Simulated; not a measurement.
## Electronic structure of WSe₂ in real space

The calculation's input:

```
crystal:
  lattice:
    - [-3.2070427331, 0.0, 0.0]
    - [-1.6035213665, -2.7773804779, 0.0]
    - [-0.8017606833, -1.388690239, 13.4928484138]
  atoms:
    - { symbol: W, position: [0.0, -0.375, 0.75] }
    - { symbol: W, position: [0.0, -0.125, 0.25] }
    - { symbol: Se, position: [0.3333333333, -0.1036713463, 0.8740093592] }
    - { symbol: Se, position: [0.3333333333, 0.1463286537, 0.3740093592] }
    - { symbol: Se, position: [0.3333333333, 0.2703380129, 0.1259906408] }
    - { symbol: Se, position: [0.3333333333, 0.0203380129, 0.6259906408] }
basis:
  ecutwfc: 420
kpoints:
  mp_grid: { grid: [10, 10, 2] }
hamiltonian:
  xc: lda
  pseudopotentials: { kind: paw, paw: { folder: soft_1 } }
  dispersion: d3bj
scf:
  occupations: { method: gaussian, width: 0.05 }
output:
  forces: true
  stress: true
  eigenvalues: true
  write_density: true
  write_potential: true
  elf: true
  volumetric_format: npy
```

Command:

```sh
dft run input.yaml --threads 2 --pin off --max-ram 4096MiB --backend cpu --events-out ev --progress --plain --runs-dir out
```

Below, planes, directions and counts refer to the conventional cell (a = 3.21 Å, b = 26.99 Å, c = 5.55 Å, α = 90.00°, β = 90.00°, γ = 90.00°).

Space group Fmm2; a point of a scan over the structure, not its minimum; a cell that goes back to a database of computed crystals (as listed there, or changed since), not necessarily the ambient phase; PAW files of the earlier set (soft_1).

Level of theory: DFT LDA+D3(BJ), scalar-relativistic, plane waves, PAW.

Core electrons are frozen (PAW), and the valence fields are smoothed inside the atomic spheres.

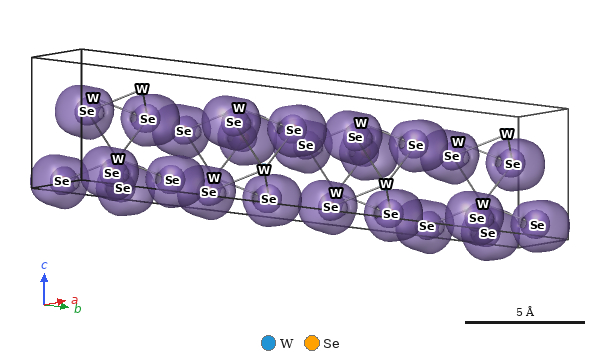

Figure 1. Isosurface of the electron localisation function at 0.65 (purple), seen at an oblique angle. Core shells and regions of very low density are left out. Sticks mark near contacts.

### Identify the bonds, lone pairs and shells in this picture.

At this value the surface marks out 16 regions wrapped around Se (the valence shell of each), counted in one cell of 24 atoms. Any copies at cell faces, edges or corners count once.


W–Se (2.50 Å): the ELF is about 0.50 at the midpoint.

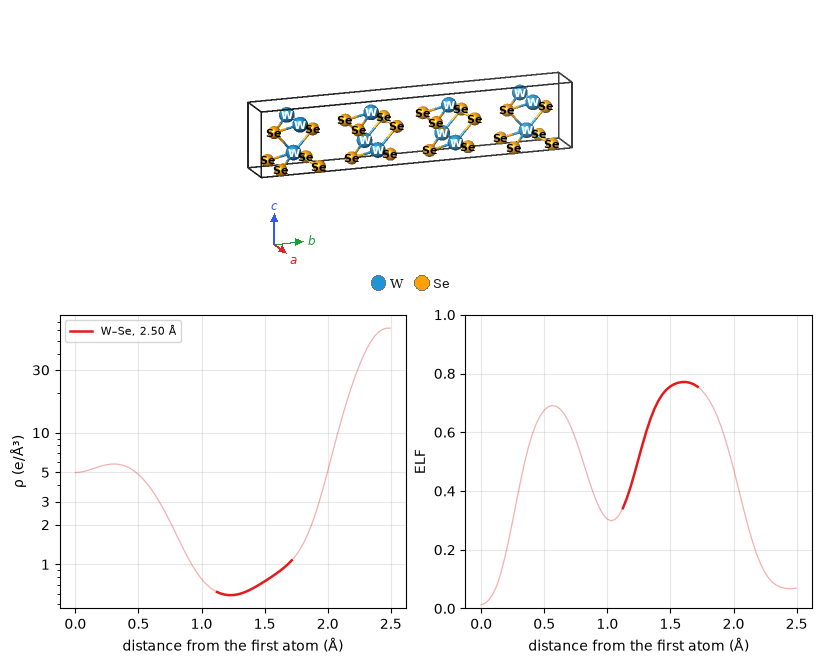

Figure 2. Valence electron density and electron localisation function along straight lines between neighbouring atoms. Thin, pale parts lie inside the atomic spheres. The structure is drawn too.

### What can be read from the curves?

W–Se (2.50 Å): ρ is about 0.58 e/Å³ halfway; the ELF is about 0.50 at the midpoint.

### Does the calculation make it a metal, or give it a gap?

It is gapped, with a Kohn–Sham gap of 1.2 eV on the k-point mesh (the band edges may lie off the mesh, which would make the gap smaller).

The LDA+D3(BJ) single point behind this (6 atoms in its input) took 51 s on 2 threads of Arm Neoverse N1, with a peak memory of 0.56 GiB. The host was shared, so the time is rough. The program was a development build.
